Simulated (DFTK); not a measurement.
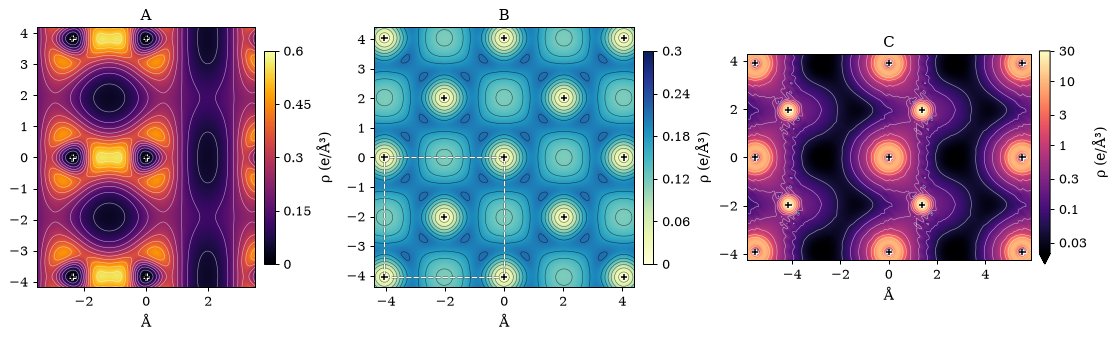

The valence electron density of 3 systems, each on a plane through atoms (crosses mark nuclei in the plane).

Method: DFTK 0.8.2, Kohn-Sham DFT of a periodic cell, PBEsol, dojo.nc.sr.PBEsol.v0_4_1.standard.upf.

System 1: Si, the (11̄0) plane of the conventional cell. Space group P6₃/mmc; a cell that goes back to a database of computed crystals (as listed there, or changed since), not necessarily the ambient phase.

```cif
data_structure
_symmetry_space_group_name_H-M 'P 1'
_symmetry_Int_Tables_number 1
_cell_length_a 3.8313
_cell_length_b 3.8313
_cell_length_c 6.3326
_cell_angle_alpha 90.000
_cell_angle_beta 90.000
_cell_angle_gamma 120.000
_cell_volume 80.50
loop_
_atom_site_label
_atom_site_type_symbol
_atom_site_fract_x
_atom_site_fract_y
_atom_site_fract_z
_atom_site_occupancy
Si1 Si 0.66667 0.33333 0.93699 1
Si2 Si 0.33333 0.66667 0.43699 1
Si3 Si 0.66667 0.33333 0.56301 1
Si4 Si 0.33333 0.66667 0.06301 1
```

System 2: Al, the (001) plane of the conventional cell. Space group Fm-3m; computed pressure about −2 GPa in this cell.

System 3: BeTe, the (011) plane of the conventional cell. Space group F-43m; computed pressure about 2 GPa in this cell.

Question: Which map belongs to which system?

Answer: Panel A is system 1, Si: the plane holds Si. Si–Si (2.37 Å): ρ at the midpoint is about 0.55 e/Å³. Panel B is system 2, Al: the plane holds Al. Al–Al (2.86 Å): ρ at the midpoint is about 0.2 e/Å³. Panel C is system 3, BeTe: the plane holds Te and Be. Be–Te (2.40 Å): ρ at the midpoint is about 0.53 e/Å³.

Run times: 3 timed runs behind this (PBEsol single point) took 25 s to 4.4 min of wall time each, on one thread of various AMD EPYC and Intel Xeon processors. Launch command: `julia --threads=1 run.jl`. The hosts were shared, so the times are rough.
